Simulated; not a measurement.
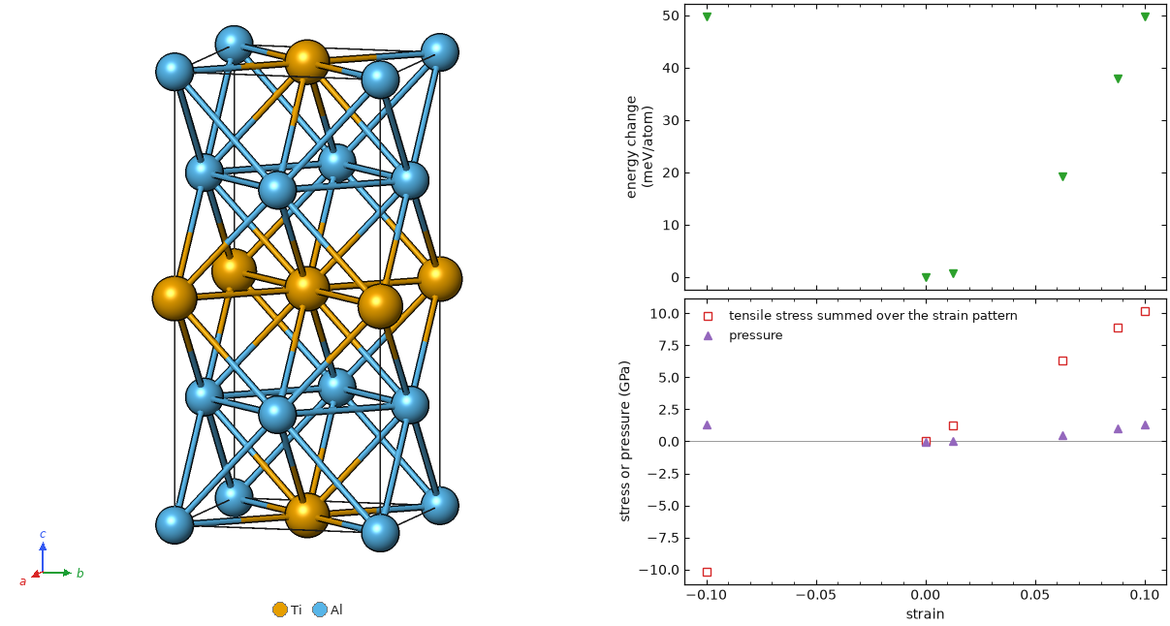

The figure shows the energy change, tensile stress summed over the strain pattern and pressure against strain for Ti₃Al₅, space group P4/mmm (No. 123). The cell is drawn beside the plot.

Starting cell:
```yaml
crystal:
  lattice:
    - [3.88330, 0.00000, 0.00000]
    - [0.00000, 3.88330, 0.00000]
    - [0.00000, 0.00000, 8.29688]
  atoms:
    - { symbol: Ti, position: [0.00000, 0.00000, 0.50000] }
    - { symbol: Ti, position: [0.50000, 0.50000, 0.00000] }
    - { symbol: Ti, position: [0.50000, 0.50000, 0.50000] }
    - { symbol: Al, position: [0.00000, 0.50000, 0.25235] }
    - { symbol: Al, position: [0.00000, 0.50000, 0.74765] }
    - { symbol: Al, position: [0.50000, 0.00000, 0.25235] }
    - { symbol: Al, position: [0.50000, 0.00000, 0.74765] }
    - { symbol: Al, position: [0.00000, 0.00000, 0.00000] }
```

Computed with an electronic-structure code: homogeneous strain of a crystal along one Voigt pattern with engineering shear, fractional coordinates fixed, by plane-wave density functional theory with PAW datasets, free energies less that of the undisturbed cell, pressure positive in compression; scalar-relativistic. Level: PBEsol, no spin polarisation.

wave cutoff 420 eV; k mesh 10×10×6; occupations Gaussian; smearing width 0.15 eV; k shift (0, 0, 0) (mesh steps); start relaxed; strain pattern (0, 0, 0, 0, 0, 1) (xx yy zz yz xz xy with engineering shear).

The points at strain −0.075, −0.025, 0.05 and 0.1 follow from computed ones by symmetry.

The points at strain −0.0750, −0.0500, −0.0250, 0.0250, 0.0375, 0.0500 and 0.0750 are left out of the plot. What values does the calculation give there?

| strain | energy change (meV/atom) | tensile stress summed over the strain pattern (GPa) | pressure (GPa) |
| --- | --- | --- | --- |
| −0.0750 | 27.81 | −7.6 | 0.722 |
| −0.0500 | 12.28 | −5.1 | 0.314 |
| −0.0250 | 3.05 | −2.5 | 0.071 |
| 0.0250 | 3.05 | 2.5 | 0.071 |
| 0.0375 | 6.89 | 3.8 | 0.172 |
| 0.0500 | 12.28 | 5.1 | 0.314 |
| 0.0750 | 27.81 | 7.6 | 0.722 |

Cost: 9 of the runs behind this (PBEsol single point; inputs of 8 atoms) needed 7.4 to 11 s of wall time each (median 8.1 s), on 2 threads of Intel Xeon 6975P-C (Granite Rapids). Launch command: `dft run input.yaml --threads 2 --pin off --max-ram 5120MiB --backend cpu --events-out ev --progress --plain --runs-dir out`. The hosts were shared with other jobs. The program was a development build.
